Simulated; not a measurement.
A series of calculations on MoS₂

**1. Relaxation**

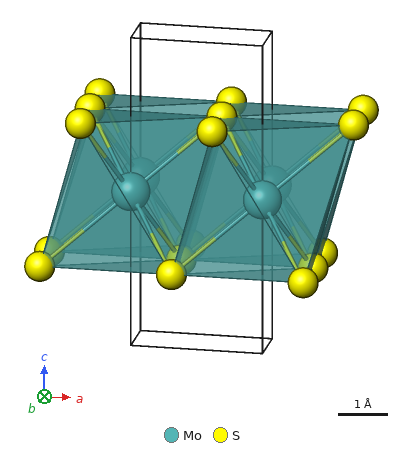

Solid MoS2 (set up in P-3m1), before the relaxation. The picture is a polyhedral view of the cell of the calculation, seen from a free direction.

The calculation used DFT PBEsol, scalar-relativistic, plane waves, PAW.

The input:
```yaml
crystal:
  lattice:
    - [3.2274645616, 0.0, 0.0]
    - [-1.6137322808, 2.7950663001, 0.0]
    - [0.0, 0.0, 6.31247342]
  atoms:
    - { symbol: Mo, position: [0.0, 0.0, 0.5] }
    - { symbol: S, position: [0.33333333, 0.66666667, 0.25531932] }
    - { symbol: S, position: [0.66666667, 0.33333333, 0.74468068] }
basis:
  ecutwfc: 420
kpoints:
  mp_grid: { grid: [18, 18, 8] }
hamiltonian:
  xc: pbesol
scf:
  occupations: { method: gaussian, width: 0.1 }
output:
  forces: true
  stress: true
  eigenvalues: true
relax:
  adjacent_minimum: "off"
  f_tol: 0.005
  max_steps: 80
  cell: { stress_tol: 0.05 }
```

Command:
```bash
dft run input.yaml --threads 1 --pin off --max-ram 2560MiB --backend cpu --events-out ev --progress --plain --runs-dir out
```

Question: Predict the outcome.

Answer: Over 6 accepted moves (8 points after the start) the energy falls by 17.1 meV per atom. The largest force component goes from 0.0061 to 0.0012 eV/Å. The pressure goes from −3.36 to 0.02 GPa. The line search rejected the trial step at point 4 of the run, counted from 0. The SCF was repeated once at an unchanged geometry on a basis and grid sized afresh for the cell, which shifted the energy by 0.1 meV per atom at most. The largest moves relative to the cell, 0.087 Å, are those of S2 and S3. S2 goes along −c. Mo stays in place. Cell: a = b 3.227 → 3.141 Å (−2.7 %), c 6.312 → 6.125 Å (−3.0 %). Volume −8.1 %. Among the contacts that change: Mo1–S2 2.420 → 2.409 Å. Among the angles between lasting bonds that change: S2–Mo1–S2 83.6° → 81.4°, Mo1–S3–Mo1 83.6° → 81.4°, S2–Mo1–S3 96.4° → 98.6°. The space group stays P-3m1 (No. 164). The run took 2.2 min on 1 thread of Arm Neoverse V1 (shared host), peak memory 0.51 GiB.

After the run, drawn alike:

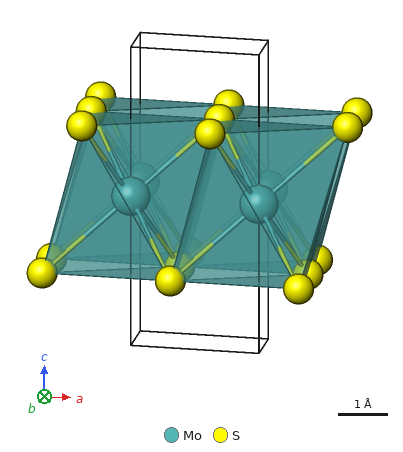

Limits of the set-up: without a dispersion correction the spacing of layers or molecules that only dispersion holds together is unreliable.

**2. Scan**

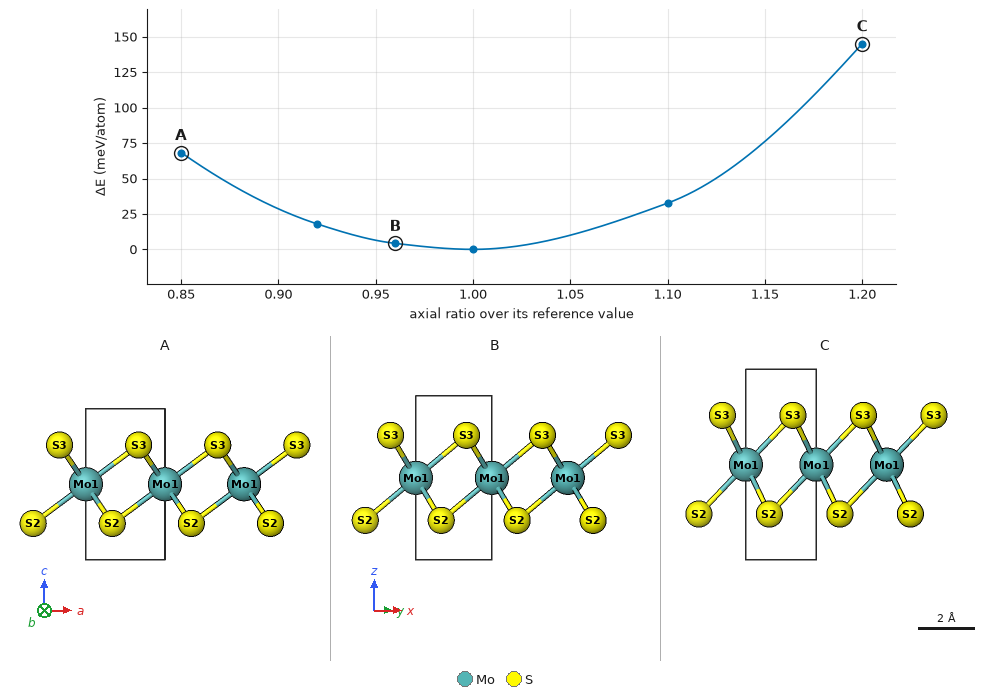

Crystalline MoS$_{2}$ (P-3m1): the ratio of the cell's length along z to its lengths across, counted as 1 for the reference, is changed at fixed volume (a c/a path), with the atoms kept at their fractional coordinates. x, y and z are the Cartesian axes of the input. The lettered frames are marked on the plot. A ball-and-stick model of the cell of the calculation, repeated 2 × 2 × 1 with one cell outlined, seen along the b axis.

Method: DFT PBEsol, scalar-relativistic, plane waves, PAW. Settings: plane-wave cutoff 420 eV; k-point mesh 18 × 18 × 10; occupations gaussian; smearing width 0.15 eV; no spin polarisation. Energies (free energies at the smearing named) are counted from the relaxed crystal.

What does the scan show?

Of the computed points the lowest is at the relative ratio 1.00, 0.0 meV/atom. At the ends of the scan the energy is 68.3 meV/atom (0.85) and 145.1 meV/atom (1.20). The distortion keeps the space group P-3m1. At the relative ratio 1.20 the cell of the drawing goes a 3.141 → 2.956 Å, b 3.141 → 2.956 Å, c 6.125 → 6.916 Å.

Limits of the set-up: without a dispersion correction the spacing of layers or molecules that only dispersion holds together is unreliable.

**3. Scan**

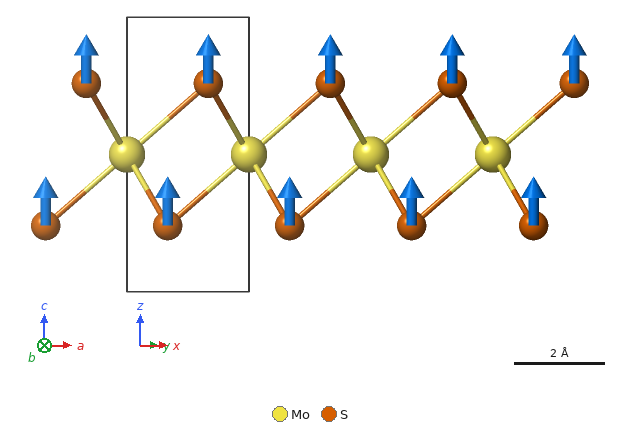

Crystalline MoS2 (P-3m1): the whole S sublattice is shifted rigidly, along Cartesian [0 0 1], all else fixed. The picture shows the reference cell. The blue arrows give the direction of positive displacement. A ball-and-stick model of the cell of the calculation, repeated 3 × 2 × 1 with one cell outlined, seen along the b axis.

Computed with DFT PBEsol, scalar-relativistic, plane waves, PAW. Set-up: plane-wave cutoff 420 eV; k-point mesh 18 × 18 × 8; occupations gaussian; smearing width 0.15 eV; no spin polarisation. Energies (free energies at the smearing named) are counted from the relaxed crystal.

```
CELL_PARAMETERS angstrom
3.14118 0.00000 0.00000
-1.57059 2.72035 0.00000
0.00000 0.00000 6.12471
ATOMIC_POSITIONS crystal
Mo 0.00000 0.00000 0.50000
S 0.33333 0.66667 0.24106
S 0.66667 0.33333 0.75894
```

**Give the energy at each point (the displacement: −0.200, −0.150, −0.100, −0.050, 0.000, 0.025, 0.050, 0.075, 0.100, 0.125, 0.150, 0.175, 0.200 Å).**

| displacement (Å) | ΔE (meV/cell) |
| --- | --- |
| −0.200 | 439 |
| −0.150 | 249 |
| −0.100 | 112 |
| −0.050 | 28 |
| 0.000 | 0 |
| 0.025 | 7 |
| 0.050 | 28 |
| 0.075 | 63 |
| 0.100 | 112 |
| 0.125 | 174 |
| 0.150 | 249 |
| 0.175 | 338 |
| 0.200 | 439 |

Points that are alike by symmetry were computed once.

The lowest computed point lies at the displacement 0.00 Å (0 meV/cell). The end points stand at 439 meV/cell (−0.20 Å) and 439 meV/cell (0.20 Å). A fit over the points gives a curvature at zero of about 22 eV/Å² per cell. The well is symmetric. At the highest point the shortest interatomic distance is 2.28 Å, against 2.41 Å in the reference. The distortion takes the space group from P-3m1 to P3m1.

Limits of the set-up: without a dispersion correction the spacing of layers or molecules that only dispersion holds together is unreliable.
